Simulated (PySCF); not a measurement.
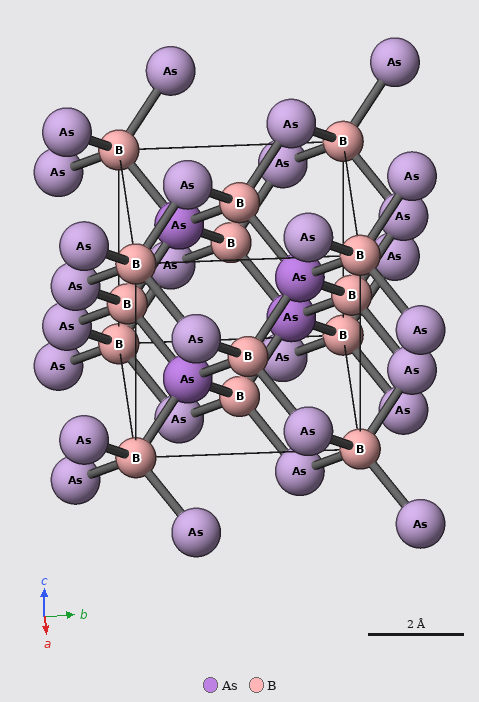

Figure 1. The input geometry (ball-and-stick view of the cell 4 times as large as that of the calculation, set on its symmetry axes, seen at an oblique angle; neighbours outside the cell are drawn fainter). An atom can appear more than once, as a periodic image. Near neighbours in the periodic cell (some may lie outside the picture): As has 4 B at 2.07 Å; B has 4 As at 2.07 Å.

## Run report: BAs, band-structure run

BAs (2 atoms in the cell), computed with Kohn-Sham DFT of a periodic cell in Gaussian orbitals, PBEsol, DZVP-MOLOPT-SR/GTH-PBE, no spin polarisation (PySCF 2.14.0).

The structure derives from an entry of the Crystallography Open Database. It belongs to a series of runs on one base structure; here: functional = PBEsol.

Input file:
```python
import json
import numpy as np
from pyscf.pbc import gto, scf, dft, df
from pyscf.pbc.tools import pyscf_ase
from ase.spacegroup import crystal

atoms = crystal(['As', 'B'], [[0.25, 0.25, 0.25], [0.0, 0.0, 0.0]],
                spacegroup=216, setting=1, cellpar=[4.777, 4.777, 4.777, 90.0, 90.0, 90.0], primitive_cell=True)  # F-43m: As 4c, B 4a
cell = pyscf_ase.cell_from_ase(atoms)
cell.basis = {'As': 'DZVP-MOLOPT-SR-GTH-q5', 'B': 'DZVP-MOLOPT-SR-GTH-q3'}
cell.pseudo = {'As': 'GTH-PBE-q5', 'B': 'GTH-PBE-q3'}
cell.ke_cutoff = 91  # hartree
cell.exp_to_discard = 0.02
cell.precision = 1e-08
cell.max_memory = 5880  # MB
cell.verbose = 4
cell.build()

res = {}
kpts = cell.make_kpts([3, 3, 3])
mf = dft.KRKS(cell, kpts, xc='pbesol')
mf = mf.multigrid_numint()
mf = mf.smearing(sigma=0.00183747, method='fermi')  # hartree
mf.conv_tol = 1e-07
mf.max_cycle = 60

atoms.calc = pyscf_ase.PySCF(method=mf)
print('ASE energy = %.8f eV' % atoms.get_potential_energy())
mf = atoms.calc.method_scan
res.update(converged=bool(mf.converged), e_tot=mf.e_tot, nelec=cell.nelectron, nao=cell.nao, mesh=list(map(int, cell.mesh)), a=cell.lattice_vectors().tolist(), coords=cell.atom_coords().tolist(),
           mo_energy=[np.real(x).tolist() for x in mf.mo_energy], mo_occ=[np.real(x).tolist() for x in mf.mo_occ])
res.update(e_free=mf.e_free, e_zero=mf.e_zero)
res.update(kpts=cell.get_scaled_kpts(kpts).tolist())
res['parts'] = {k: float(np.real(v)) for k, v in mf.scf_summary.items() if np.isscalar(v)}
json.dump(res, open('results.json', 'w'))
if not mf.converged:
    raise SystemExit('SCF not converged')

print('levels (eV)')
for i, kp in enumerate(res['kpts'][:40]):
    print('k %7.4f %7.4f %7.4f  ' % tuple(kp), ' '.join('%.3f' % (x * 27.211386) for x in res['mo_energy'][i][:9]))

# Mulliken populations
dm, s = np.asarray(mf.make_rdm1()), np.asarray(mf.get_ovlp())
sites = cell.aoslice_by_atom()[:, 2:]
tot = np.einsum('kij,kji->i', dm, s).real / len(kpts)
res['mulliken'] = [cell.atom_charge(i) - tot[a0:a1].sum() for i, (a0, a1) in enumerate(sites)]
print('Mulliken charges', np.round(res['mulliken'], 5))

path = pyscf_ase.bandpath(cell, npoints=40)
scaled = path.kpts
e_kn = mf.get_bands(cell.get_abs_kpts(scaled))[0]
res.update(band_k=np.asarray(scaled).tolist(), bands=np.asarray(e_kn).real.tolist())
for kp, e in zip(scaled, np.asarray(e_kn).real):
    print('k %7.4f %7.4f %7.4f  ' % tuple(kp), ' '.join('%8.3f' % (x * 27.211386) for x in e[:10]))
res['done'] = True
json.dump(res, open('results.json', 'w'))
```

Hardware: 4 threads of Intel Xeon @ 2.50GHz (Skylake/Cascade Lake), 189 GiB of memory available, shared host.

Command:
```bash
OMP_NUM_THREADS=4 python -u run.py > log
```

The program's output:
```
Discarded 0 diffused primitive functions, 0 contracted functions

PySCF version 2.14.0

[INPUT] verbose = 4
[INPUT] num. atoms = 2
[INPUT] num. electrons = 8
[INPUT] charge = 0
[INPUT] spin (= nelec alpha-beta = 2S) = 0
[INPUT] symmetry False subgroup None
[INPUT] Mole.unit = angstrom
[INPUT] Symbol           X                Y                Z      unit          X                Y                Z       unit  Magmom
[INPUT]  1 As     1.194250000000   1.194250000000   1.194250000000 AA    2.256805424262   2.256805424262   2.256805424262 Bohr   0.0
[INPUT]  2 B      0.000000000000   0.000000000000   0.000000000000 AA    0.000000000000   0.000000000000   0.000000000000 Bohr   0.0

nuclear repulsion = -9.96670934090205
number of shells = 6
number of NR pGTOs = 72
number of NR cGTOs = 26
basis = {'As': 'DZVP-MOLOPT-SR-GTH-q5', 'B': 'DZVP-MOLOPT-SR-GTH-q3'}
ecp = {}
lattice vectors  a1 [0.000000000, 4.513610849, 4.513610849]
                 a2 [4.513610849, 0.000000000, 4.513610849]
                 a3 [4.513610849, 4.513610849, 0.000000000]
dimension = 3
low_dim_ft_type = None
Cell volume = 183.909
exp_to_discard = 0.02
rcut = 24.62167193903601 (nimgs = [5 5 5])
precision = 1e-08
pseudo = {'As': 'GTH-PBE-q5', 'B': 'GTH-PBE-q3'}
ke_cutoff = 91
    = [29 29 29] mesh (24389 PWs)
Create scanner for <class 'pyscf.pbc.scf.smearing.SmearingKRKS'>
Set new lattice vectors
[[0.     2.3885 2.3885]
 [2.3885 0.     2.3885]
 [2.3885 2.3885 0.    ]]
New geometry
   1 As     1.194250000000   1.194250000000   1.194250000000 AA    2.256805424262   2.256805424262   2.256805424262 Bohr
   2 B      0.000000000000   0.000000000000   0.000000000000 AA    0.000000000000   0.000000000000   0.000000000000 Bohr
Discarded 0 diffused primitive functions, 0 contracted functions

******** <class 'pyscf.scf.hf.SmearingKRKS_Scanner'> ********
method = SmearingKRKS_Scanner
initial guess = minao
damping factor = 0
level_shift factor = 0
DIIS = <class 'pyscf.scf.diis.CDIIS'>
diis_start_cycle = 1
diis_space = 8
diis_damp = 0
SCF conv_tol = 1e-07
SCF conv_tol_grad = None
SCF max_cycles = 60
direct_scf = True
direct_scf_tol = 1e-13

******** PBC SCF flags ********
N kpts = 27
Exchange divergence treatment (exxdiv) = ewald
    madelung (= occupied orbital energy shift) = 0.16929764320929824
    Total energy shift due to Ewald probe charge = -1/2 * Nelec*madelung = -0.677190572837
Smearing method = fermi
DF object = <pyscf.pbc.df.fft.FFTDF object>
XC functionals = pbesol
small_rho_cutoff = 0
Uniform grid, mesh = [29 29 29]
Set gradient conv threshold to 0.000316228
nelec by numeric integration = 7.999999448365779
init E= -9.11339255028477
    sigma = 0.00183747  Optimized mu = 0.337766088613  entropy = 2.82964663958e-05
nelec by numeric integration = 7.999999999999976
    Total E(T) = -9.09793822415159  Free energy = -9.0979382761455  E0 = -9.09793825014855
cycle= 1 E= -9.09793822415159  delta_E= 0.0155  |g|= 0.354  |ddm|= 13.6
    sigma = 0.00183747  Optimized mu = 0.347488819769  entropy = 0.000154511481976
nelec by numeric integration = 7.999999999999981
    Total E(T) = -9.09588646181216  Free energy = -9.09588674572237  E0 = -9.09588660376726
cycle= 2 E= -9.09588646181216  delta_E= 0.00205  |g|= 0.479  |ddm|= 2.64
    sigma = 0.00183747  Optimized mu = 0.343605369787  entropy = 8.43301326043e-05
nelec by numeric integration = 7.99999999999998
    Total E(T) = -9.10076639598002  Free energy = -9.1007665509341  E0 = -9.10076647345706
cycle= 3 E= -9.10076639598002  delta_E= -0.00488  |g|= 0.00217  |ddm|= 1.45
    sigma = 0.00183747  Optimized mu = 0.343415110506  entropy = 8.22207163894e-05
nelec by numeric integration = 7.999999999999976
    Total E(T) = -9.10076653932788  Free energy = -9.10076669040598  E0 = -9.10076661486693
cycle= 4 E= -9.10076653932788  delta_E= -1.43e-07  |g|= 0.000884  |ddm|= 0.0138
    sigma = 0.00183747  Optimized mu = 0.343438161785  entropy = 8.26004700004e-05
nelec by numeric integration = 7.999999999999976
    Total E(T) = -9.10076654315494  Free energy = -9.10076669493083  E0 = -9.10076661904289
cycle= 5 E= -9.10076654315494  delta_E= -3.83e-09  |g|= 9.66e-05  |ddm|= 0.0021
    sigma = 0.00183747  Optimized mu = 0.343438621078  entropy = 8.26076286492e-05
```

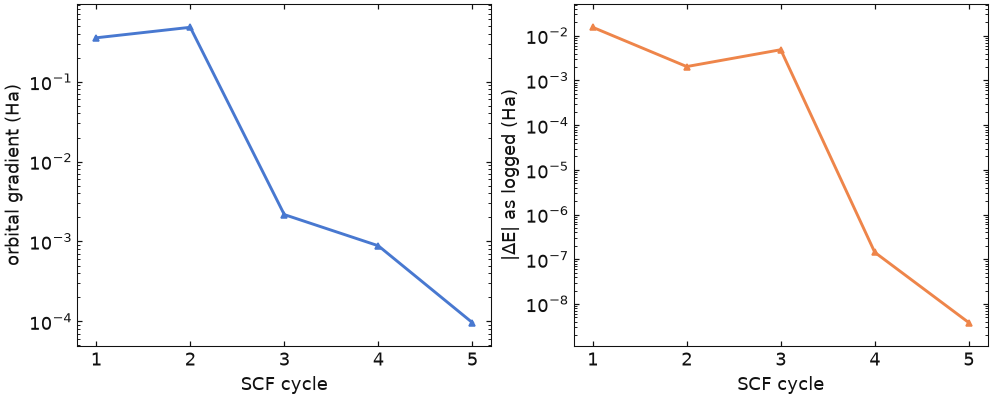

Figure 2. Convergence of the self-consistent field: orbital gradient and size of the energy change against the SCF cycle. The residual falls almost steadily, with no more than small rises.

```
nelec by numeric integration = 7.999999999999976
    Total E(T) = -9.10076654313472  Free energy = -9.10076669492376  E0 = -9.10076661902924
Extra cycle  E= -9.10076654313472  delta_E= 2.02e-11  |g|= 0.000183  |ddm|= 0.000107
converged SCF energy = -9.10076654313472
ASE energy = -247.64447148 eV
levels (eV)
k  0.0000  0.0000  0.0000   -6.683 8.790 8.790 8.790 12.037 12.037 12.037 13.791 22.014
k -0.0000 -0.0000  0.3333   -4.951 1.982 7.281 7.281 11.623 13.590 13.590 18.657 21.717
k -0.0000 -0.0000  0.6667   -4.951 1.982 7.281 7.281 11.623 13.590 13.590 18.657 21.717
k  0.0000  0.3333  0.0000   -4.951 1.982 7.281 7.281 11.623 13.590 13.590 18.657 21.717
k  0.0000  0.3333  0.3333   -4.328 2.832 5.307 5.307 9.936 12.047 18.073 18.073 21.236
k  0.0000  0.3333  0.6667   -2.826 0.898 2.604 5.720 11.181 16.316 17.068 18.231 18.668
k  0.0000  0.6667  0.0000   -4.951 1.982 7.281 7.281 11.623 13.590 13.590 18.657 21.717
k  0.0000  0.6667  0.3333   -2.826 0.898 2.604 5.720 11.181 16.316 17.068 18.231 18.668
k  0.0000  0.6667  0.6667   -4.328 2.832 5.307 5.307 9.936 12.047 18.073 18.073 21.236
k  0.3333  0.0000 -0.0000   -4.951 1.982 7.281 7.281 11.623 13.590 13.590 18.657 21.717
k  0.3333  0.0000  0.3333   -4.328 2.832 5.307 5.307 9.936 12.047 18.073 18.073 21.236
k  0.3333  0.0000  0.6667   -2.826 0.898 2.604 5.720 11.181 16.316 17.068 18.231 18.668
k  0.3333  0.3333  0.0000   -4.328 2.832 5.307 5.307 9.936 12.047 18.073 18.073 21.236
k  0.3333  0.3333  0.3333   -4.951 1.982 7.281 7.281 11.623 13.590 13.590 18.657 21.717
k  0.3333  0.3333  0.6667   -2.826 0.898 2.604 5.720 11.181 16.316 17.068 18.231 18.668
k  0.3333  0.6667  0.0000   -2.826 0.898 2.604 5.720 11.181 16.316 17.068 18.231 18.668
k  0.3333  0.6667  0.3333   -2.826 0.898 2.604 5.720 11.181 16.316 17.068 18.231 18.668
k  0.3333  0.6667  0.6667   -2.826 0.898 2.604 5.720 11.181 16.316 17.068 18.231 18.668
k  0.6667  0.0000 -0.0000   -4.951 1.982 7.281 7.281 11.623 13.590 13.590 18.657 21.717
k  0.6667  0.0000  0.3333   -2.826 0.898 2.604 5.720 11.181 16.316 17.068 18.231 18.668
k  0.6667  0.0000  0.6667   -4.328 2.832 5.307 5.307 9.936 12.047 18.073 18.073 21.236
k  0.6667  0.3333 -0.0000   -2.826 0.898 2.604 5.720 11.181 16.316 17.068 18.231 18.668
k  0.6667  0.3333  0.3333   -2.826 0.898 2.604 5.720 11.181 16.316 17.068 18.231 18.668
k  0.6667  0.3333  0.6667   -2.826 0.898 2.604 5.720 11.181 16.316 17.068 18.231 18.668
k  0.6667  0.6667  0.0000   -4.328 2.832 5.307 5.307 9.936 12.047 18.073 18.073 21.236
k  0.6667  0.6667  0.3333   -2.826 0.898 2.604 5.720 11.181 16.316 17.068 18.231 18.668
k  0.6667  0.6667  0.6667   -4.951 1.982 7.281 7.281 11.623 13.590 13.590 18.657 21.717
Mulliken charges [-0.12691  0.12691]
nelec by numeric integration = 7.999999999999976
k  0.0000  0.0000  0.0000     -6.683    8.790    8.790    8.790   12.037   12.037   12.037   13.791   22.014   22.014
k  0.1000  0.0000  0.1000     -6.462    7.795    7.941    7.941   11.507   13.140   13.140   14.623   20.112   21.723
k  0.2000  0.0000  0.2000     -5.809    5.789    6.633    6.633   10.692   14.632   15.179   15.179   19.305   22.141
k  0.3000  0.0000  0.3000     -4.755    3.567    5.575    5.575   10.065   12.675   17.366   17.366   20.662   24.382
k  0.4000  0.0000  0.4000     -3.410    1.449    4.911    4.911    9.826   11.028   19.350   19.350   22.264   26.194
k  0.5000  0.0000  0.5000     -2.463    0.230    4.685    4.685   10.064   10.151   20.319   20.319   22.984   26.748
k  0.5000  0.1250  0.6250     -2.380    0.438    3.907    4.023   11.592   11.794   18.684   19.083   21.666   25.000
k  0.5000  0.2500  0.7500     -2.290    0.716    3.201    3.498   14.056   14.845   15.765   15.956   21.353   24.573
k  0.3750  0.3750  0.7500     -2.496    0.618    2.728    5.283   10.724   14.448   18.204   18.861   19.726   22.688
k  0.3125  0.3125  0.6250     -3.098    1.106    2.734    5.974   11.442   16.507   16.768   17.667   18.948   20.859
k  0.2500  0.2500  0.5000     -4.143    2.112    3.614    6.820   12.243   14.960   15.956   16.580   19.732   21.300
k  0.1875  0.1875  0.3750     -5.186    3.623    4.938    7.664   12.723   13.701   14.620   16.426   19.412   21.930
k  0.1250  0.1250  0.2500     -6.002    5.502    6.497    8.318   12.626   12.782   13.590   16.131   19.784   21.117
k  0.0625  0.0625  0.1250     -6.511    7.536    8.021    8.682   12.224   12.271   12.709   14.690   20.881   21.213
k  0.0000  0.0000  0.0000     -6.683    8.790    8.790    8.790   12.037   12.037   12.037   13.791   22.014   22.014
k  0.1000  0.1000  0.1000     -6.518    7.375    8.486    8.486   12.205   12.445   12.445   14.699   21.281   21.281
k  0.2000  0.2000  0.2000     -6.030    4.986    7.913    7.913   11.996   13.174   13.174   16.481   20.715   20.715
k  0.3000  0.3000  0.3000     -5.257    2.676    7.411    7.411   11.704   13.563   13.563   18.165   21.271   21.271
k  0.4000  0.4000  0.4000     -4.328    0.786    7.089    7.089   11.499   13.561   13.561   19.445   22.900   22.900
k  0.5000  0.5000  0.5000     -3.783   -0.086    6.980    6.980   11.427   13.509   13.509   19.919   24.203   24.477
k  0.5312  0.4375  0.5312     -3.669    0.021    6.118    6.741   11.945   13.537   14.011   19.132   22.185   23.792
k  0.5625  0.3750  0.5625     -3.342    0.316    4.507    6.212   11.746   14.817   15.294   18.003   20.778   22.839
k  0.5938  0.3125  0.5938     -2.869    0.653    3.095    5.673   11.149   15.897   16.916   17.354   19.929   22.300
k  0.6250  0.2500  0.6250     -2.496    0.618    2.728    5.283   10.724   14.448   18.204   18.861   19.726   22.688
k  0.5625  0.2500  0.6875     -2.411    0.670    2.880    4.425   12.105   14.533   16.964   17.576   20.677   23.850
k  0.5000  0.2500  0.7500     -2.290    0.716    3.201    3.498   14.056   14.845   15.765   15.956   21.353   24.573
k  0.5000  0.3000  0.7000     -2.517    0.776    2.992    4.213   13.516   14.616   15.845   17.045   20.436   24.177
k  0.5000  0.3500  0.6500     -2.977    0.603    3.599    5.201   12.914   13.897   16.710   18.094   18.987   23.890
k  0.5000  0.4000  0.6000     -3.404    0.263    4.851    6.121   12.493   13.443   15.577   18.354   20.405   23.808
k  0.5000  0.4500  0.5500     -3.686    0.006    6.239    6.758   11.940   13.411   14.007   19.220   22.249   24.007
k  0.5000  0.5000  0.5000     -3.783   -0.086    6.980    6.980   11.427   13.509   13.509   19.919   24.203   24.477
k  0.4750  0.4750  0.5500     -3.710   -0.017    6.394    6.822   11.827   13.482   13.835   19.346   22.548   23.992
k  0.4500  0.4500  0.6000     -3.496    0.180    5.168    6.438   11.949   14.149   14.713   18.492   21.263   23.192
k  0.4250  0.4250  0.6500     -3.163    0.463    3.877    5.986   11.501   15.521   15.932   17.482   20.387   22.551
k  0.4000  0.4000  0.7000     -2.772    0.687    2.909    5.580   11.046   15.672   17.228   17.656   19.803   22.282
k  0.3750  0.3750  0.7500     -2.496    0.618    2.728    5.283   10.724   14.448   18.204   18.861   19.726   22.688
k  0.6250  0.2500  0.6250     -2.496    0.618    2.728    5.283   10.724   14.448   18.204   18.861   19.726   22.688
k  0.5833  0.1667  0.5833     -2.418    0.419    3.375    4.955   10.383   12.441   19.253   19.520   21.149   24.194
k  0.5417  0.0833  0.5417     -2.444    0.280    4.235    4.753   10.173   10.811   20.028   20.086   22.434   25.841
k  0.5000  0.0000  0.5000     -2.463    0.230    4.685    4.685   10.064   10.151   20.319   20.319   22.984   26.748
```

Results in brief:

```json
{"quantity": "outcome", "value": "converged"}
{"quantity": "space group (tolerance 0.01 Å)", "value": "F-43m (216)"}
{"quantity": "electrons treated", "value": "8"}
{"quantity": "free energy", "value": "−247.6445 eV"}
{"quantity": "total energy", "value": "−247.6445 eV"}
{"quantity": "Fermi energy", "value": "9.345 eV"}
{"quantity": "gap on the k-point mesh", "value": "1.15 eV"}
{"quantity": "gap on the band path", "value": "1.04 eV"}
{"quantity": "wall time", "value": "37 s (CPU time 2 min)"}
{"quantity": "peak memory", "value": "0.58 GiB"}
```

The mesh needn't hold the band edges, so the true gap of this method can differ. The k-point mesh may be coarse for a cell of this size, so the results may not be converged.
